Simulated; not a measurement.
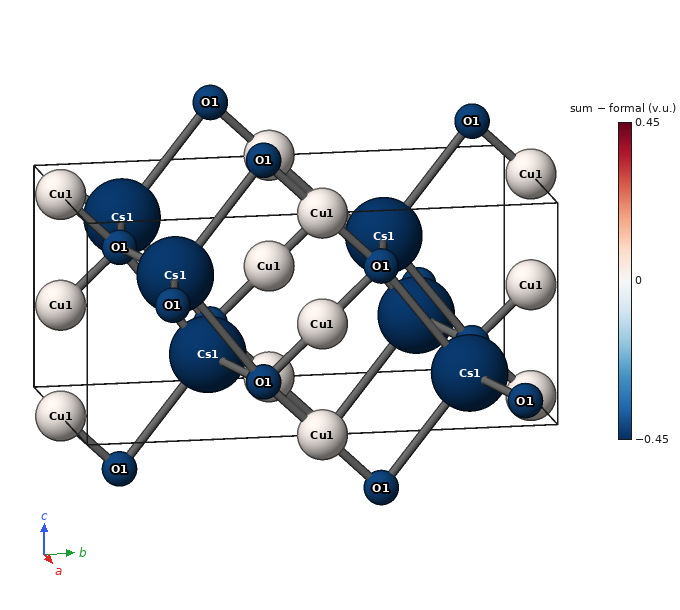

Atoms of CsCuO in space group Cmcm coloured by their computed bond-valence sum less the size of their formal valence (view slightly off an axis).

Bond valence s = exp((R0 − d)/b), R0 fitted to published crystal structures with b = 0.37 Å; R0 in Å: Cs+–O 2.387; Cu+–O 1.566.

The cell is taken from the end point of a relaxation with DFT, PAW plane waves, r2scan.

```
O Cs Cu
1.0
     5.96503    0.00000    0.00000
     0.00000   10.54016    0.00000
     0.00000    0.00000    4.98862
O Cs Cu
4 4 4
Direct
  0.00000 0.37490 0.25000
  0.50000 0.12510 0.75000
  0.50000 0.87490 0.25000
  0.00000 0.62510 0.75000
  0.50000 0.31292 0.25000
  0.00000 0.18708 0.75000
  0.00000 0.81292 0.25000
  0.50000 0.68708 0.75000
  0.50000 0.00000 0.00000
  0.50000 0.00000 0.50000
  0.00000 0.50000 0.00000
  0.00000 0.50000 0.50000
```

Site labels: O1 at 0.000, 0.375, 0.250; Cs1 at 0.500, 0.313, 0.250; Cu1 at 0.500, 0.000, 0.000.

Give the sums of all sites.

Answer.
| site | x, y, z | formal valence | bond-valence sum | difference |
| --- | --- | --- | --- | --- |
| O1 | 0.000, 0.375, 0.250 | −2 | 1.59 | -0.41 |
| Cs1 | 0.500, 0.313, 0.250 | +1 | 0.56 | -0.44 |
| Cu1 | 0.500, 0.000, 0.000 | +1 | 1.02 | 0.02 |

Is the structure strained by this measure?

Answer. The global instability index (root mean square of the differences over all atoms) is 0.35 v.u.: above 0.2, which by the usual rule of thumb marks a strained structure, or a parameter that doesn't suit the bond.

Timing: the run behind this (6 atoms in its input) needed 2.3 min of wall time on 2 threads of Arm Neoverse V1, with a peak memory of 0.84 GiB. Launch command: `dft run input.yaml --threads 2 --pin off --max-ram 4096MiB --backend cpu --events-out ev --progress --plain --runs-dir out`. The host was shared, so the time is rough. The program was a development build.
